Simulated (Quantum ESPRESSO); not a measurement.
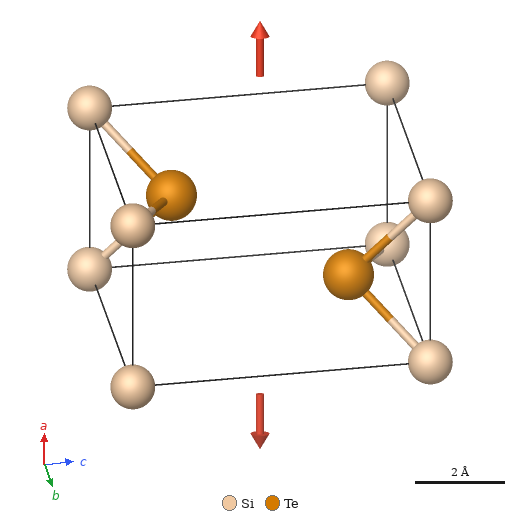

SiTe2, cadmium iodide (CdI₂, 1T) type, space group P-3m1 (No. 164). The run's cell of 3 atoms is drawn unstrained, with atoms on its boundary repeated; the arrows mark the Cartesian direction x (along a), along which it is stretched or compressed while the other dimensions are held. The atoms were relaxed at each strain. The cell is a structure listed in the Materials Project. It needn't be the stable form of this composition.

Alike in all runs: Quantum ESPRESSO 7.5; functional PBEsol; potentials GBRV 1.5 PBEsol; cutoff 612 eV; k mesh 8 × 8 × 4 on the run's cell of 3 atoms; occupations fermi-dirac, width 0.05 eV; no spin polarisation; no spin-orbit coupling. Stress is positive in compression.

| strain (%) | ΔE (meV/atom) | stress along x (GPa) | stress across, y (GPa) |
| --- | --- | --- | --- |
| −4 | -5.6 | 1.19 | -0.24 |
| −2 | -6.1 | -0.77 | -1.24 |
| −1 | -3.7 | -1.56 | -1.78 |
| 0 | 0.0 | -2.28 | -2.28 |
| +1 | ? | ? | ? |
| +2 | 10.9 | -3.62 | -3.15 |
| +4 | 26.6 | -4.76 | -3.81 |

**How stiff is the crystal along the strain, and what belongs in the row left out?**

The slope at zero strain is -74 GPa per unit strain, so the relaxed-ion stiffness of this cell along x (C11 in these Cartesian axes) is about 74 GPa. The fit puts the stress at +1 % at -3.02 GPa. The run gave -2.99 GPa along, -2.73 GPa across and ΔE = 4.9 meV/atom.

**At which strain does the stress along the strained direction vanish?**

Near −2.8 %: the cell as given is stretched along it at this level of theory (-2.3 GPa), so the energy is least there and not at zero.

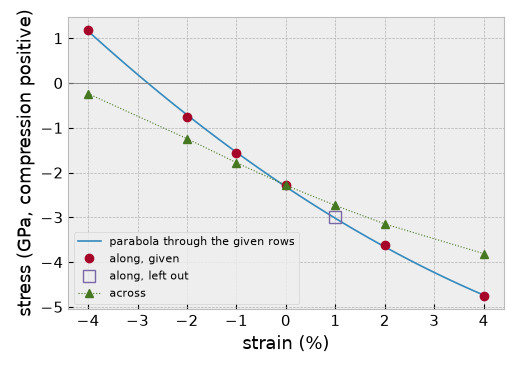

Stress against strain.

Caveat: GGAs such as PBE, without a dispersion term, bind van der Waals layers too weakly, while LDA tends to overbind them.

Timing: 7 timed runs behind this (PBEsol relaxation; inputs of 3 atoms) needed 64 s to 3.7 min of wall time each (median 3 min), on 2 MPI ranks of Arm Neoverse V1. Launch command: `OMP_NUM_THREADS=1 mpirun -n 2 pw.x -nk 2 -in pw.in > pw.out`. The hosts were shared with other jobs.
